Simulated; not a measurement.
# GaN: one change and its effect

System: GaN (P6₃mc, 4 atoms in the cell).
Method of run 1: Kohn-Sham DFT of a periodic cell, BLYP with D4, built-in PAW, no spin polarisation.

The structure derives from an entry of the Crystallography Open Database. Text and figures count atoms from 1; the logs count them from 0 in places.

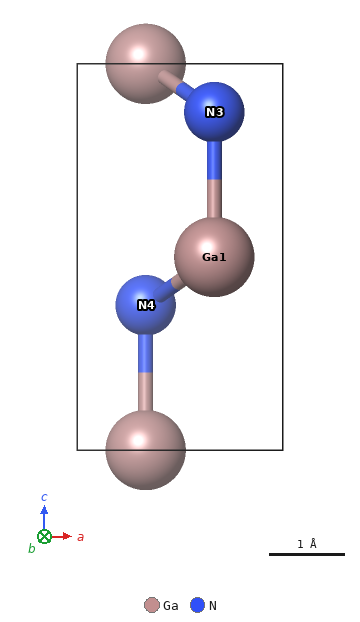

**Figure 1.** The starting structure (ball-and-stick view of the cell of the calculation, along the b axis; atoms are numbered from 1 in the order of the input).

Input file, run 1:
```yaml
crystal:
  lattice:
    - [3.18, 0.0, 0.0]
    - [-1.59, 2.753960784, 0.0]
    - [0.0, 0.0, 5.166]
  atoms:
    - { symbol: Ga, position: [0.6666666667, 0.3333333333, 0.5] }
    - { symbol: Ga, position: [0.3333333333, 0.6666666667, 0.0] }
    - { symbol: "N", position: [0.6666666667, 0.3333333333, 0.875] }
    - { symbol: "N", position: [0.3333333333, 0.6666666667, 0.375] }
hamiltonian:
  xc: blyp
  pseudopotentials: { kind: paw }
  dispersion: d4
kpoints:
  mp_grid: { grid: [10, 10, 5] }
scf:
  occupations: { method: fermi_dirac, width: 0.05 }
output:
  forces: true
  stress: true
relax:
  f_tol: 0.01
  max_steps: 40
  cell: { stress_tol: 0.05 }
```

Command:
```bash
dft run input.yaml --threads 2 --pin off --max-ram 5632MiB --backend cpu --events-out ev --progress --plain --runs-dir out
```

Hardware: 2 threads of Intel Xeon @ 2.50GHz (Skylake/Cascade Lake), 189 GiB of memory available, shared host.

Output, shortened to warnings, some set-up lines, iterations and results (run 1):
```
Basis set: ecut = 420 eV, 881 PW (Γ), exchange–correlation on 48×48×72 points (8 copies of the dense FFT grid, shifted against one another)
Symmetry: 12 space group operations
k-points: 42 of 500 (time reversal used)
Initial density: superposition of atomic densities (neutral atoms: chi_scale 0, normalization atom), corrected by the library's trained network
[...]
SCF iter   1: F=—  HF=-8361.186804 eV  |F-HF|=—  |Δ(HF+E_count)|=         —  Δρ=1.76e-2  dr2=1.21e-1  ethr=1.77e-3  ⟨swp⟩=4.9  Hψ=3674  notcnv=0
SCF iter   2: F=—  HF=-8361.152756 eV  |F-HF|=—  |Δ(HF+E_count)|=   3.40e-2  Δρ=2.57e-3  dr2=3.53e-3  ethr=3.35e-4  ⟨swp⟩=2.0  Hψ=1593  notcnv=0
SCF iter   3: F=—  HF=-8361.152145 eV  |F-HF|=—  |Δ(HF+E_count)|=   6.10e-4  Δρ=1.57e-3  dr2=1.12e-3  ethr=9.80e-6  ⟨swp⟩=2.8  Hψ=1791  notcnv=0
SCF iter   4: F=—  HF=-8361.152071 eV  |F-HF|=—  |Δ(HF+E_count)|=   7.44e-5  Δρ=6.17e-4  dr2=2.21e-4  ethr=3.11e-6  ⟨swp⟩=2.7  Hψ=1843  notcnv=0
SCF iter   5: F=—  HF=-8361.151968 eV  |F-HF|=—  |Δ(HF+E_count)|=   1.03e-4  Δρ=1.39e-4  dr2=5.93e-6  ethr=6.15e-7  ⟨swp⟩=2.0  Hψ=1674  notcnv=0
[... 40 lines ...]
SCF iter   3: F=—  HF=-8361.155109 eV  |F-HF|=—  |Δ(HF+E_count)|=  5.28e-10  Δρ=9.25e-7  dr2=2.00e-10  ethr=1.41e-12  ⟨swp⟩=2.5  Hψ=1635  notcnv=0
SCF iter   4: F=—  HF=-8361.155109 eV  |F-HF|=—  |Δ(HF+E_count)|=  3.13e-10  Δρ=4.17e-7  dr2=4.21e-11  ethr=1.00e-12  ⟨swp⟩=2.1  Hψ=1331  notcnv=0
SCF iter   5: F=-8361.155109 eV  HF=-8361.155109 eV  |F-HF|=1.64e-11  |Δ(HF+E_count)|=  2.55e-11  Δρ=1.34e-7  dr2=5.20e-12  ethr=1.00e-12  ⟨swp⟩=4.0  Hψ=3229  notcnv=0
SCF 7 converged in 5 iterations: F = -8361.155109 eV  dr2 = 5.20e-12
relax step   7: F+E_penalty+E_count = -8361.15510943 eV  Δ(F+E_penalty+E_count) = -4.645e-5 eV  max|allowed force component| = 2.374e-5 eV/Å  Δτ_max = 0.0000 Å  P = +0.002 …
basis re-selected at this cell: Δ(F+E_penalty+E_count) = -4.645e-5 eV, ΔP = +0.001 GPa vs the last step (what re-selecting the basis moved, of the pressure what is left beyond the Pulay correction that the steps carried, after the strain that the cell walked since its last selection, with what the …
SCF converged after 5 iterations
Free energy (F): -8361.155109 eV
Harris-Foulkes:  -8361.155109 eV  (|F-HF|=1.64e-11)
Internal energy: -8361.155109 eV  (E = F + TS)
E sigma→0 (E₀):  -8361.155109 eV
Fermi energy:    11.171650 eV
--- Per-component energies (eV) ---
  E_band       = 2.817124
  E_kinetic    = 497.358584
  E_local      = -3897.776795  (includes V_loc(G=0)·N_el)
  E_nonlocal   = 942.542379
  E_hartree    = 1799.578699
  E_xc         = -254.194268
  E_vxc        = -263.145136  (∫ρ·V_xc dr)
  E_paw        = -4268.509808  (= ΣΔE_a)
  E_vpaw       = -875.319464  (= ΣTr[D̂ρ^β])
  E_aug_tail   = 0.000112  (compensation charges beyond the density's cutoff)
  E_ewald      = -3177.122525
  E_disp       = -3.068447  (pairwise vdW)
  E_core_change = 0.036961  (= ΣΔE_core)
  E_smearing   = -0.000000  (= −TS)
  E_closure    = 0.000000  (closes the sum)
  Σ components = -8361.155109   (vs F -8361.155109, Δ=0.00e0)
--- Forces (eV/Å), atoms counted from 1 ---
  atom   1  Ga     0.00000000    -0.00000000     0.00001845
  atom   2  Ga     0.00000000     0.00000000     0.00001845
  atom   3  N      0.00000000    -0.00000000    -0.00002903
  atom   4  N      0.00000000     0.00000000    -0.00002903
  max |Σ_I F_I| component: 2.12e-5 eV/Å
--- Stress (GPa, compression-positive) ---
        0.002154      -0.000000      -0.000000
       -0.000000       0.002154       0.000000
       -0.000000       0.000000       0.002345
  P = ⅓ Tr σ = 0.0022 GPa (0.022 kbar)
--- Relaxed structure (5 steps of the walk, 5 accepted, 2 SCFs on fresh bases) ---
  F+E_penalty+E_count = -8361.15510943 eV   max|allowed force component| = 2.374e-5 eV/Å   (the final SCF, on the basis selected at the relaxed cell)
  cell:  # Å, volume = 45.5327 Å³
    - [3.1815870668924955, -2.93666371298717e-20, 2.439301446913619e-18]
    - [-1.5907935334462477, 2.755335224280921, -1.2196507234568117e-18]
    - [3.962714237369411e-18, -2.658418959824836e-33, 5.194042171927544]
  atoms:
[...]
```

The input of run 2 differs as follows (lines with − go, lines with + come):
```diff
-  dispersion: d4
+  dispersion: d3bj
```

Predict how the results change.

The total energies belong to different models, so their difference says nothing on which is more stable or more accurate. The volume per atom goes from 11.38 to 11.59 Å³. The SCF takes 42 iterations over all geometry steps against 36.

Output, shortened to warnings, some set-up lines, iterations and results (run 2):
```
Basis set: ecut = 420 eV, 881 PW (Γ), exchange–correlation on 48×48×72 points (8 copies of the dense FFT grid, shifted against one another)
Symmetry: 12 space group operations
k-points: 42 of 500 (time reversal used)
Initial density: superposition of atomic densities (neutral atoms: chi_scale 0, normalization atom), corrected by the library's trained network
[...]
SCF iter   1: F=—  HF=-8360.359095 eV  |F-HF|=—  |Δ(HF+E_count)|=         —  Δρ=1.76e-2  dr2=1.21e-1  ethr=1.77e-3  ⟨swp⟩=4.9  Hψ=3674  notcnv=0
SCF iter   2: F=—  HF=-8360.325048 eV  |F-HF|=—  |Δ(HF+E_count)|=   3.40e-2  Δρ=2.57e-3  dr2=3.53e-3  ethr=3.35e-4  ⟨swp⟩=2.0  Hψ=1593  notcnv=0
SCF iter   3: F=—  HF=-8360.324437 eV  |F-HF|=—  |Δ(HF+E_count)|=   6.10e-4  Δρ=1.57e-3  dr2=1.12e-3  ethr=9.80e-6  ⟨swp⟩=2.8  Hψ=1791  notcnv=0
SCF iter   4: F=—  HF=-8360.324363 eV  |F-HF|=—  |Δ(HF+E_count)|=   7.44e-5  Δρ=6.17e-4  dr2=2.21e-4  ethr=3.11e-6  ⟨swp⟩=2.7  Hψ=1843  notcnv=0
SCF iter   5: F=—  HF=-8360.324260 eV  |F-HF|=—  |Δ(HF+E_count)|=   1.03e-4  Δρ=1.39e-4  dr2=5.93e-6  ethr=6.15e-7  ⟨swp⟩=2.0  Hψ=1674  notcnv=0
[... 48 lines ...]
SCF iter   3: F=—  HF=-8360.342119 eV  |F-HF|=—  |Δ(HF+E_count)|=   1.14e-9  Δρ=1.92e-6  dr2=1.01e-9  ethr=7.23e-12  ⟨swp⟩=2.0  Hψ=1366  notcnv=0
SCF iter   4: F=—  HF=-8360.342119 eV  |F-HF|=—  |Δ(HF+E_count)|=   1.18e-9  Δρ=4.36e-7  dr2=7.43e-11  ethr=2.80e-12  ⟨swp⟩=2.0  Hψ=1308  notcnv=0
SCF iter   5: F=-8360.342119 eV  HF=-8360.342119 eV  |F-HF|=9.09e-12  |Δ(HF+E_count)|=  6.91e-11  Δρ=1.35e-7  dr2=6.91e-12  ethr=1.00e-12  ⟨swp⟩=4.0  Hψ=3219  notcnv=0
SCF 8 converged in 5 iterations: F = -8360.342119 eV  dr2 = 6.91e-12
relax step   8: F+E_penalty+E_count = -8360.34211866 eV  Δ(F+E_penalty+E_count) = -1.089e-4 eV  max|allowed force component| = 8.622e-6 eV/Å  Δτ_max = 0.0000 Å  P = +0.005 …
basis re-selected at this cell: Δ(F+E_penalty+E_count) = -1.089e-4 eV, ΔP = +0.002 GPa vs the last step (what re-selecting the basis moved, of the pressure what is left beyond the Pulay correction that the steps carried, after the strain that the cell walked since its last selection, with what the …
SCF converged after 5 iterations
Free energy (F): -8360.342119 eV
Harris-Foulkes:  -8360.342119 eV  (|F-HF|=9.09e-12)
Internal energy: -8360.342119 eV  (E = F + TS)
E sigma→0 (E₀):  -8360.342119 eV
Fermi energy:    10.828497 eV
--- Per-component energies (eV) ---
  E_band       = -6.174571
  E_kinetic    = 495.838394
  E_local      = -3926.485193  (includes V_loc(G=0)·N_el)
  E_nonlocal   = 942.365522
  E_hartree    = 1810.045387
  E_xc         = -253.692439
  E_vxc        = -262.466176  (∫ρ·V_xc dr)
  E_paw        = -4268.529975  (= ΣΔE_a)
  E_vpaw       = -875.518074  (= ΣTr[D̂ρ^β])
  E_aug_tail   = 0.000079  (compensation charges beyond the density's cutoff)
  E_ewald      = -3157.716838
  E_disp       = -2.204016  (pairwise vdW)
  E_core_change = 0.036961  (= ΣΔE_core)
  E_smearing   = -0.000000  (= −TS)
  E_closure    = 0.000000  (closes the sum)
  Σ components = -8360.342119   (vs F -8360.342119, Δ=0.00e0)
--- Forces (eV/Å), atoms counted from 1 ---
  atom   1  Ga     0.00000000    -0.00000000    -0.00001403
  atom   2  Ga     0.00000000     0.00000000    -0.00001403
  atom   3  N      0.00000000    -0.00000000     0.00000322
  atom   4  N     -0.00000000     0.00000000     0.00000322
  max |Σ_I F_I| component: 2.16e-5 eV/Å
--- Stress (GPa, compression-positive) ---
        0.005553       0.000000      -0.000000
        0.000000       0.005553       0.000000
       -0.000000       0.000000       0.003853
  P = ⅓ Tr σ = 0.0050 GPa (0.050 kbar)
--- Relaxed structure (6 steps of the walk, 6 accepted, 2 SCFs on fresh bases) ---
  F+E_penalty+E_count = -8360.34211866 eV   max|allowed force component| = 8.622e-6 eV/Å   (the final SCF, on the basis selected at the relaxed cell)
  cell:  # Å, volume = 46.3771 Å³
    - [3.20123675284235, -3.9295886659957097e-19, 7.475935837718707e-18]
    - [-1.600618376421175, 2.7723523514898814, -3.737967918859354e-18]
    - [1.214486935153989e-17, -1.5735280714061663e-33, 5.225618082004072]
  atoms:
[...]
```

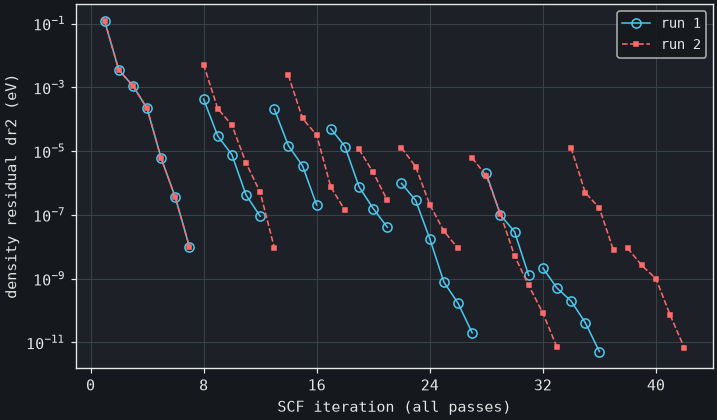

**Figure 2.** Convergence of the two runs: density residual dr2 against the SCF iteration. A break in a curve parts two SCF passes. Run 1 takes 36 iterations in all, and run 2 takes 42.

The two runs side by side:

```csv
quantity,run 1,run 2
outcome,converged,converged
free energy per atom (eV),−2090.2888,−2090.0855
pressure (GPa),0.00,0.00
volume per atom (Å³),11.38,11.59
largest force (eV/Å),0.000,0.000
SCF iterations,36,42
irreducible k-points,42,42
wall time (shared host),34 s,32 s
```

For both runs: Points of doubt noted for this run: forces on files of another functional.
